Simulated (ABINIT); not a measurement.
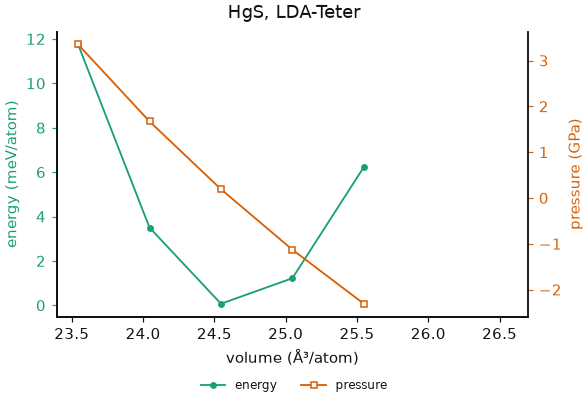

The figure shows the energy and pressure against volume for HgS, space group F-43m (No. 216).

Structure:
```xyz
2
Lattice="0.0000 2.9259 2.9259 2.9259 0.0000 2.9259 2.9259 2.9259 0.0000" Properties=species:S:1:pos:R:3 pbc="T T T"
Hg    0.0000    0.0000    0.0000
S     4.3888    4.3888    4.3888
```

Computed with ABINIT 10.8.3: plane-wave DFT, no spin polarisation; energies at scaled volumes of the given cell, shape and fractions fixed, counted from the fit's minimum, third-order Birch-Murnaghan fit. Level: LDA-Teter.

| setting | value |
| --- | --- |
| k mesh | 8×8×8 |
| occupations | Fermi–Dirac |
| smearing width | 0.05 eV |
| potentials | JTH PAW LDA v2.0 |
| wave cutoff | 544.2 eV |
| program settings | ecut fine grid 1088.46 eV |

The points at volume 26.05 Å³/atom and 26.55 Å³/atom are left out of the plot. What values does the calculation give there?

```tsv
volume (Å³/atom)	energy (meV/atom)	pressure (GPa)
26.05	14.71	-3.32
26.55	26.21	-4.23
```

Caveats: pressures at fixed basis lie under the slope of the energies; spin-orbit coupling left out, heavy elements.

Run time: the LDA-Teter equation of state behind this (2 atoms in its input) took 2.7 min (wall time) on one thread of Arm Neoverse V1. Launch command: `abinit run.abi > log 2>&1`. The host was shared with other jobs.
